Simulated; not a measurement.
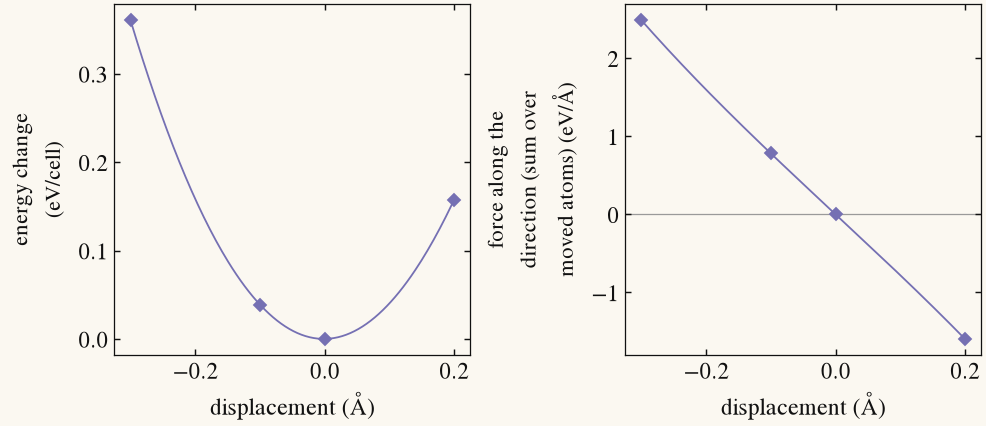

The plot gives the computed energy change and force along the direction (sum over moved atoms) against displacement for Cu, space group Fm-3m (No. 225).

Cell as given: a = 5.039 Å, b = 5.039 Å, c = 5.039 Å, α = 60.00°, β = 60.00°, γ = 60.00°; 8 atoms.

Calculation: one atom of a crystal moved along a line, all else fixed, by plane-wave density functional theory with PAW datasets, free energies less that of the undisturbed cell; scalar-relativistic. Level: PBEsol, no spin polarisation.

wave cutoff 420 eV; k mesh 14×14×14; occupations Gaussian; smearing width 0.15 eV; k shift (0, 0, 0) (mesh steps); start relaxed; moved atom 1; direction (0, 0, 1) (Cartesian unit vector).

The numbers behind the figure:

| displacement (Å) | energy change (eV/cell) | force along the direction (sum over moved atoms) (eV/Å) |
| --- | --- | --- |
| −0.3 | 0.3605 | 2.48 |
| −0.1 | 0.0388 | 0.78 |
| 0.0 | 0.0000 | 0.00 |
| 0.2 | 0.1572 | −1.60 |

Cost: 4 of the runs behind this (PBEsol single point; inputs of 8 atoms) needed 46 to 60 s of wall time each, on 1 to 2 threads of AMD EPYC 9R45 (Zen 5) or Intel Xeon Platinum 8259CL (Skylake/Cascade Lake). The hosts were shared with other jobs. The program was a development build.
